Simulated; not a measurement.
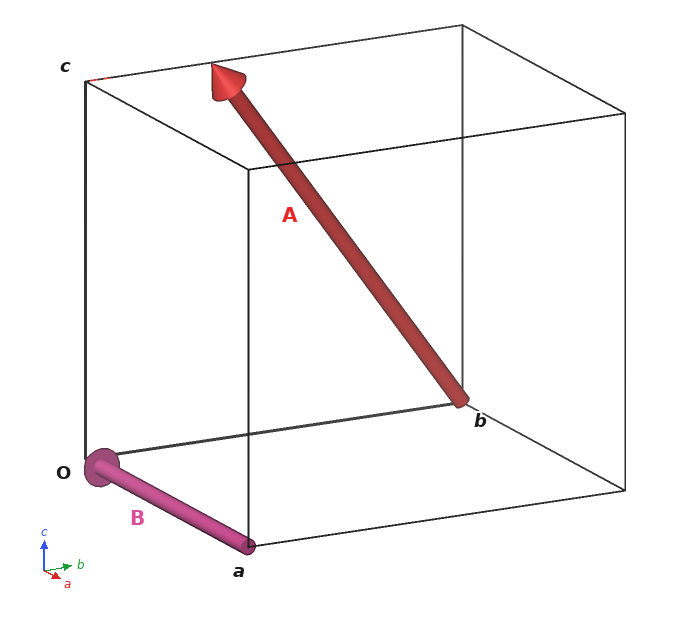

For KAuS, the geometry relaxed with the program, DFT PBE, scalar-relativistic, plane waves, PAW: each arrow starts at a corner of the unit cell and ends on its surface; where a tip isn't a corner, dashed lines run from it parallel to the axes. The drawing is computed from the coordinates (standard cell, symmetry found to 0.002 Å).

a = 6.397 Å, b = 7.777 Å, c = 7.191 Å, α = 90.00°, β = 90.00°, γ = 90.00°.

Q: Index the directions.

A: Arrow A runs from (0, 1, 0) to (0, 1/3, 1), so [0 −2 3]; Arrow B runs from (1, 0, 0) to (0, 0, 0), so [−1 0 0].

Q: How long is the vector ua + vb + wc in each case, and what angles do the directions make?

A: A 26.595 Å; B 6.397 Å. A–B: 90.0°.

Q: In No. 63, Cmcm, how many directions are equivalent to A (Laue class mmm, both senses counted)?

A: 4.

The PBE cell relaxation behind this (6 atoms in its input) took 35 s of wall time on one thread of Arm Neoverse V1, with a peak memory of 0.52 GiB. The host was shared, and the program was a development build.
